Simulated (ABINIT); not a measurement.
## NMR shielding calculation, with input and output: AgI (part 1 of 2)

The run: NMR shielding calculation of AgI (F-43m, 2 atoms in the cell). Method and program: Kohn-Sham DFT of a periodic cell, PBEsol, JTH PAW PBE v2.0, no spin polarisation (ABINIT 10.8.3).

The structure derives from an entry of the Crystallography Open Database.

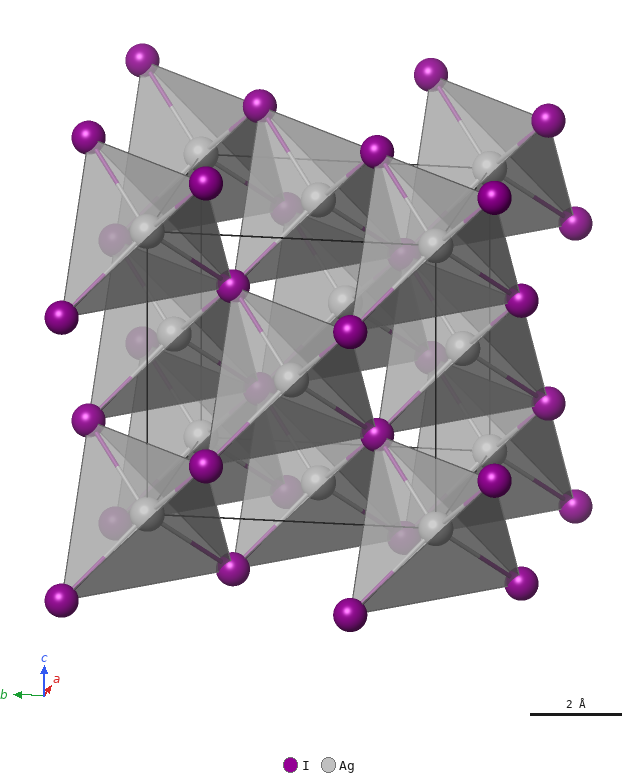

Fig. 1: The structure (polyhedral view of the cell 4 times as large as that of the calculation, set on its symmetry axes, seen at an oblique angle; polyhedra are completed across the faces of the cell).

### Key numbers

| quantity | value |
| --- | --- |
| outcome | converged |
| space group (tolerance 0.01 Å) | F-43m (216) |
| electrons treated | 18 |
| free energy | −1358.4565 eV |
| Fermi energy of the self-consistent step | −2.820 eV |
| hardware | 1 thread of Arm Neoverse V2, 24 GiB of memory available, shared host |
| wall time | 15 min |
| peak memory | 0.47 GiB |

### Remarks

Points of doubt noted for this run: macroscopic susceptibility term left out.

### Input
```
# Datasets
ndtset 2

# Pseudopotentials
pp_dirpath "./"
pseudos "I.GGA_PBE-JTH.xml, Ag.GGA_PBE-JTH.xml"

# Structure
acell 3*1.0 Angstrom
rprim
     0.0000000000     3.2365000000     3.2365000000
     3.2365000000     0.0000000000     3.2365000000
     3.2365000000     3.2365000000     0.0000000000
ntypat 2
znucl 53 47
natom 2
typat 1 2
xred
            3/4            3/4            3/4
            0.0            0.0            0.0

# Plane-wave basis
ecut 13.0
pawecutdg 26.0
pawxcdev 0

# k points
kptopt 3
ngkpt 4 4 4
nshiftk 4
shiftk
     0.5000000000     0.5000000000     0.5000000000
     0.5000000000     0.0000000000     0.0000000000
     0.0000000000     0.5000000000     0.0000000000
     0.0000000000     0.0000000000     0.5000000000
istwfk *1

# Exchange and correlation
ixc -116133

# Bands and occupations
nband 9
occopt 1

# SCF cycle
nstep 80
diemac 6.0

# Output
prteig 0
prtebands 0
prtden 0
prtpot 0

# Orbital magnetism
nsym 1
symmorphi 0
usexcnhat 0
pawcpxocc 2
optforces 0
optstress 0

# Dataset 1: ground state with a unit dipole along x
nucdipmom1
  1.0 0.0 0.0
  0.0 0.0 0.0
tolvrs1 1.0e-11

# Dataset 2: k derivatives and orbital moment
nucdipmom2
  1.0 0.0 0.0
  0.0 0.0 0.0
getwfk2 1
iscf2 -3
rfddk2 1
rfdir2 1 1 1
nqpt2 1
qpt2 0.0 0.0 0.0
tolwfr2 1.0e-18
orbmag2 2
prtwf2 0
```

Run as:
```bash
abinit run.abi > log 2>&1
```

### Log
```
.Version 10.8.3 of ABINIT
 DATASET    1 : space group P1 (#  1); Bravais aP (primitive triclinic)
================================================================================
 Values of the parameters that define the memory need for DATASET  1.
     intxc =       0    ionmov =       0      iscf =      17    lmnmax =      18
     lnmax =       6     mgfft =      30  mpssoang =       3    mqgrid =    3001
     natom =       2  nloc_mem =       2    nspden =       1   nspinor =       1
    nsppol =       1      nsym =       1    n1xccc =       1    ntypat =       2
    occopt =       1   xclevel =       2
       mpw =        1031          nfft =       27000          nkpt =         256
 PAW method is used; the additional fine FFT grid is defined by:
   mgfftf=        40    nfftf =     64000
================================================================================
================================================================================

 DATASET    2 : space group P1 (#  1); Bravais aP (primitive triclinic)
================================================================================
 Values of the parameters that define the memory need for DATASET  2 (RF).
     intxc =       0      iscf =      -3    lmnmax =      18     lnmax =       6
     mgfft =      30  mpssoang =       3    mqgrid =    3001     natom =       2
  nloc_mem =       2    nspden =       1   nspinor =       1    nsppol =       1
      nsym =       1    n1xccc =       1    ntypat =       2    occopt =       1
   xclevel =       2
      nfft =       27000          nkpt =         256
================================================================================
================================================================================

--------------------------------------------------------------------------------
------------- Echo of variables that govern the present computation ------------
--------------------------------------------------------------------------------
 -outvars: echo values of preprocessed input variables --------
            acell      1.8897261259E+00  1.8897261259E+00  1.8897261259E+00 Bohr
              amu      1.26904470E+02  1.07868200E+02
           diemac      6.00000000E+00
             ecut      1.30000000E+01 Hartree
           getwfk1          0
           getwfk2          1
             iscf1         17
             iscf2         -3
              ixc     -116133
           jdtset        1    2
                       outvar_i_n : Printing only first  50 k-points.
           kptopt           3
         kptrlatt        4   -4    4     -4    4    4     -4   -4    4
          kptrlen      4.89287889E+01
            natom           2
            nband           9
           ndtset           2
            ngfft          30      30      30
          ngfftdg          40      40      40
             nkpt         256
             nqpt1          0
             nqpt2          1
            nstep          80
             nsym           1
           ntypat           2
        nucdipmom      1.0000000000E+00  0.0000000000E+00  0.0000000000E+00
                       0.0000000000E+00  0.0000000000E+00  0.0000000000E+00
        optdriver1          0
        optdriver2          1
        optforces           0
        optstress           0
           orbmag1          0
           orbmag2          2
        pawcpxocc           2
        pawecutdg      2.60000000E+01 Hartree
         pawxcdev           0
           prtden           0
        prtebands           0
           prteig           0
            prtwf1          1
            prtwf2          0
            rfddk1          0
            rfddk2          1
            rprim      0.0000000000E+00  3.2365000000E+00  3.2365000000E+00
                       3.2365000000E+00  0.0000000000E+00  3.2365000000E+00
                       3.2365000000E+00  3.2365000000E+00  0.0000000000E+00
           shiftk      5.00000000E-01  5.00000000E-01  5.00000000E-01
          spgroup           1
        symmorphi           0
           tolvrs1     1.00000000E-11
           tolvrs2     0.00000000E+00
           tolwfr1     0.00000000E+00
           tolwfr2     1.00000000E-18
            typat      1  2
        usexcnhat           0
           useylm           1
                       outvars : Printing only first  50 k-points.
           xangst      4.8547500000E+00  4.8547500000E+00  4.8547500000E+00
                       0.0000000000E+00  0.0000000000E+00  0.0000000000E+00
            xcart      9.1741479098E+00  9.1741479098E+00  9.1741479098E+00
                       0.0000000000E+00  0.0000000000E+00  0.0000000000E+00
             xred      7.5000000000E-01  7.5000000000E-01  7.5000000000E-01
                       0.0000000000E+00  0.0000000000E+00  0.0000000000E+00
            znucl       53.00000   47.00000

================================================================================

 chkinp: Checking input parameters for consistency, jdtset=   1.

 chkinp: Checking input parameters for consistency, jdtset=   2.

================================================================================
== DATASET  1 ==================================================================

--- !DatasetInfo
iteration_state: {dtset: 1, }
dimensions: {natom: 2, nkpt: 256, mband: 9, nsppol: 1, nspinor: 1, nspden: 1, mpw: 1031, }
cutoff_energies: {ecut:  13.0, pawecutdg:  26.0, }
electrons: {nelect:   1.80000000E+01, charge:   0.00000000E+00, occopt:   1.00000000E+00, tsmear:   1.00000000E-02, }
meta: {optdriver: 0, ionmov: 0, optcell: 0, iscf: 17, paral_kgb: 0, }
...

 Real(R)+Recip(G) space primitive vectors, cartesian coordinates (Bohr,Bohr^-1):
 R(1)=  0.0000000  6.1160986  6.1160986  G(1)= -0.0817515  0.0817515  0.0817515
 R(2)=  6.1160986  0.0000000  6.1160986  G(2)=  0.0817515 -0.0817515  0.0817515
 R(3)=  6.1160986  6.1160986  0.0000000  G(3)=  0.0817515  0.0817515 -0.0817515
 Unit cell volume ucvol=  4.5756567E+02 bohr^3
 Angles (23,13,12)=  6.00000000E+01  6.00000000E+01  6.00000000E+01 degrees

 Coarse grid specifications (used for wave-functions):

 getcut: wavevector=  0.0000  0.0000  0.0000  ngfft=  30  30  30
         ecut(hartree)=     13.000   => boxcut(ratio)=   2.13933

 Fine grid specifications (used for densities):

 getcut: wavevector=  0.0000  0.0000  0.0000  ngfft=  40  40  40
         ecut(hartree)=     26.000   => boxcut(ratio)=   2.01474

--- Pseudopotential description ------------------------------------------------
- pspini: atom type   1  psp file is ./I.GGA_PBE-JTH.xml
 Pseudopotential format is: paw10
 basis_size (lnmax)=  4 (lmn_size=  8), orbitals=   0   0   1   1
 Spheres core radius: rc_sph= 2.30022271
 Shapefunction is SIN type: shapef(r)=[sin(pi*r/rshp)/(pi*r/rshp)]**2
 Radius for shape functions =  2.10879093
 Compensation charge density is not taken into account in XC energy/potential

- pspini: atom type   2  psp file is ./Ag.GGA_PBE-JTH.xml
 Pseudopotential format is: paw10
 basis_size (lnmax)=  6 (lmn_size= 18), orbitals=   0   0   1   1   2   2
 Spheres core radius: rc_sph= 2.51516130
 Shapefunction is BESSEL type: shapef(r,l)=aa(1,l)*jl(q(1,l)*r)+aa(2,l)*jl(q(2,l)*r)
 Radius for shape functions =  2.20290272
 Compensation charge density is not taken into account in XC energy/potential

   2.22430729E+03                                ecore*ucvol(ha*bohr**3)
--------------------------------------------------------------------------------

================================================================================

--- !BeginCycle
iteration_state: {dtset: 1, }
solver: {iscf: 17, nstep: 80, nline: 4, wfoptalg: 10, }
tolerances: {tolvrs: 1.00E-11, }
...

     iter   Etot(hartree)      deltaE(h)  residm     nres2
 ETOT  1  -49.880075108550    -4.988E+01 6.529E-02 1.008E+00
 ETOT  2  -49.926052324994    -4.598E-02 2.198E-03 4.719E-01
 ETOT  3  -49.922348603361     3.704E-03 3.074E-04 2.549E-02
 ETOT  4  -49.922410574578    -6.197E-05 2.982E-05 6.658E-03
 ETOT  5  -49.922355406796     5.517E-05 5.387E-06 9.209E-04
 ETOT  6  -49.922360265938    -4.859E-06 2.118E-06 2.344E-04
 ETOT  7  -49.922357285228     2.981E-06 1.327E-07 7.998E-05
 ETOT  8  -49.922356999428     2.858E-07 9.141E-08 1.408E-06
 ETOT  9  -49.922357163496    -1.641E-07 4.214E-09 2.099E-06
 ETOT 10  -49.922357138351     2.515E-08 5.411E-09 2.166E-07
 ETOT 11  -49.922357135764     2.587E-09 1.809E-10 5.303E-08
 ETOT 12  -49.922357135311     4.533E-10 3.607E-11 1.664E-09
 ETOT 13  -49.922357135320    -9.777E-12 4.505E-12 6.055E-10
 ETOT 14  -49.922357135312     8.328E-12 6.817E-13 5.221E-11
 ETOT 15  -49.922357135312    -4.476E-13 2.093E-13 4.507E-11
 ETOT 16  -49.922357135312     5.471E-13 3.597E-14 6.475E-12

 At SCF step   16       nres2   =  6.48E-12 < tolvrs=  1.00E-11 =>converged.

--- !ResultsGS
iteration_state: {dtset: 1, }
comment   : Summary of ground state results
lattice_vectors:
- [  0.0000000,   6.1160986,   6.1160986, ]
- [  6.1160986,   0.0000000,   6.1160986, ]
- [  6.1160986,   6.1160986,   0.0000000, ]
lattice_lengths: [   8.64947,    8.64947,    8.64947, ]
lattice_angles: [ 60.000,  60.000,  60.000, ] # degrees, (23, 13, 12)
lattice_volume:   4.5756567E+02
convergence: {deltae:  5.471E-13, res2:  6.475E-12, residm:  3.597E-14, diffor:  0.000E+00, }
etotal    :  -4.99223571E+01
entropy   :   0.00000000E+00
fermie    :  -1.03627046E-01
cartesian_stress_tensor: null
pressure_GPa: null
xred      :
- [  7.5000E-01,   7.5000E-01,   7.5000E-01,  I]
- [  0.0000E+00,   0.0000E+00,   0.0000E+00, Ag]
cartesian_forces: null
force_length_stats: {min: null, max: null, mean: null, }
...

 Integrated electronic density in atomic spheres:
 ------------------------------------------------
 Atom  Sphere_radius  Integrated_density
    1        2.30022          3.96664776
    2        2.51516          9.77151176

================================================================================

 ----iterations are completed or convergence reached----

 Mean square residual over all n,k,spin=   17.011E-15; max=  35.965E-15
 reduced coordinates (array xred) for    2 atoms
       0.750000000000      0.750000000000      0.750000000000
       0.000000000000      0.000000000000      0.000000000000
 rms dE/dt=  0.0000E+00; max dE/dt=  0.0000E+00; dE/dt below (all hartree)
    1       0.000000000000      0.000000000000      0.000000000000
    2       0.000000000000      0.000000000000      0.000000000000
```
